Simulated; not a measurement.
Given this structure:

```
C Ta
1.0
     4.45400    0.02227    0.02227
     0.02227    4.45400    0.02227
     0.02227    0.02227    4.45400
C Ta
4 4
Cartesian
  2.2270 0.0111 0.0111
  0.0111 2.2270 0.0111
  0.0111 0.0111 2.2270
  2.2493 2.2493 2.2493
  0.0000 0.0000 0.0000
  2.2381 2.2381 0.0223
  2.2381 0.0223 2.2381
  0.0223 2.2381 2.2381
```

What would you see if this were drawn?

Answer. Its composition is TaC. Strictly the space group is R-3m (No. 166, within 0.01 Å). It is a distorted form of a face-centred cubic structure, space group Fm-3m (No. 225) within 0.25 Å: rock salt (NaCl type). The cell comprises 4 formula units: 4 Ta, 4 C. The polyhedra are TaC6 octahedra; they share corners and edges. Each C atom is coordinated by six Ta in an octahedral arrangement at 2.23 Å. The Ta atoms are each bonded to six C in an octahedral arrangement at 2.23 Å. Some metal-metal contacts may not be counted. The bonds build a three-dimensional framework.

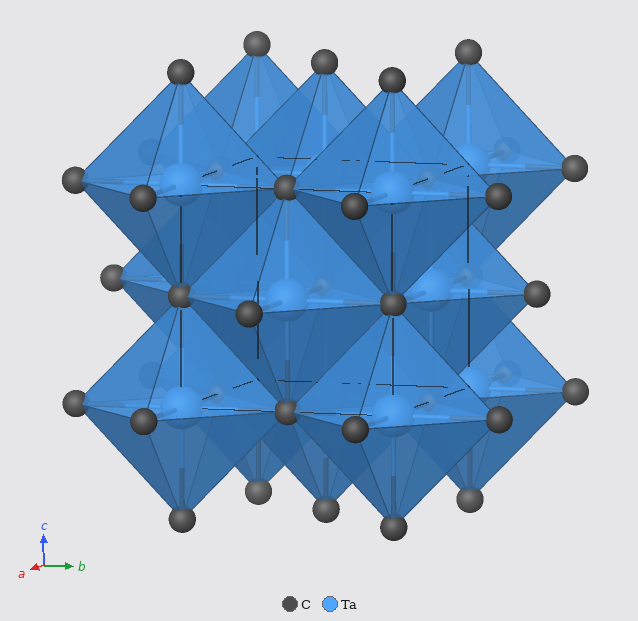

An orthographic polyhedral view of the structure, slightly off an axis. The drawn cell (a repeat of the simulation cell) is drawn as a box. A few atoms beyond the faces are included. Colours: tantalum blue, carbon dark grey.

The initial geometry was a structure as deposited in the Crystallography Open Database. The cell was then strained or its atoms displaced on purpose. A calculation with the program used it as input.

At this level of theory the cell isn't at rest (compressed, at 5 GPa), so its distances can differ from those at equilibrium, the more so the softer the solid.

Run time: the run behind this (2 atoms in its input) took 4.4 s of wall time on one thread of Arm Neoverse V2, with a peak memory of 0.39 GiB. The command was `dft run input.yaml --threads 1 --pin off --max-ram 3072MiB --backend cpu --events-out ev --progress --plain --runs-dir out`. The host was shared, and the program was a development build.
